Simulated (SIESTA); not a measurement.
System: AlPt₃ (space group Pm-3m).

Calculation (SIESTA 5.4.2): DFT in numerical atomic orbitals with pseudopotentials, no spin polarisation; energies at scaled volumes of the given cell, shape and fractions fixed, counted from the fit's minimum, third-order Birch-Murnaghan fit. All runs: no spin polarisation.

| setting | value |
| --- | --- |
| k mesh | 7×7×7 |
| occupations | Fermi–Dirac |
| smearing width | 0.05 eV |
| potentials | PseudoDojo 0.4 standard, converted to PSML, two zetas on semicore shells |

Predict the pressure against volume, with one curve for each functional. The cases: PBEsol; LDA.

The fitted equilibrium volumes, smallest first, are LDA 14.503, PBEsol 14.775 Å³/atom. The fitted bulk moduli, smallest first, are PBEsol 253.0, LDA 266.2 GPa. For PBEsol, the pressure falls from 19.18 GPa at volume 13.83 Å³/atom to −12.11 GPa at 15.60 Å³/atom, and changes sign near 14.77 Å³/atom. For LDA, the pressure falls from 13.92 GPa at volume 13.83 Å³/atom to −16.43 GPa at 15.60 Å³/atom, and changes sign near 14.51 Å³/atom.

PBEsol:
```csv
volume (Å³/atom),pressure (GPa)
13.83,19.18
14.13,12.59
14.42,6.65
14.72,0.92
15.01,-3.84
15.30,-8.15
15.60,-12.11
```

LDA:
```csv
volume (Å³/atom),pressure (GPa)
13.83,13.92
14.13,7.44
14.42,1.56
14.72,-3.76
15.01,-8.48
15.30,-12.69
15.60,-16.43
```

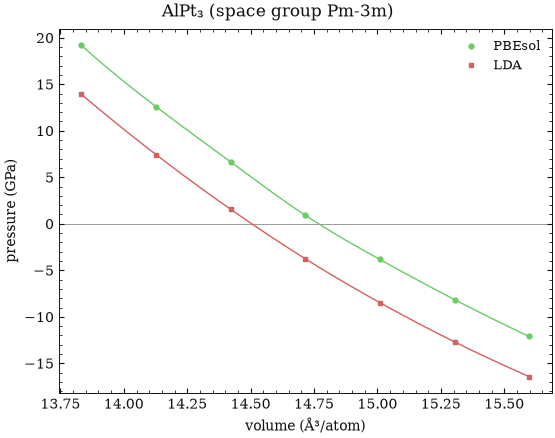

Caveats: mulliken charges of long orbitals; short basis over semicore shells; spin-orbit coupling left out, heavy elements.

Wall time of the runs with 4 atoms in the input: LDA single point (7 runs), 1.9 to 2.2 min each; PBEsol single point (7 runs), 2 to 2.4 min each; LDA equation of state, 15 min; PBEsol equation of state, 15 min. They ran on one thread of Intel Xeon 6975P-C (Granite Rapids). This isn't a like-for-like benchmark. The hosts were shared with other jobs.
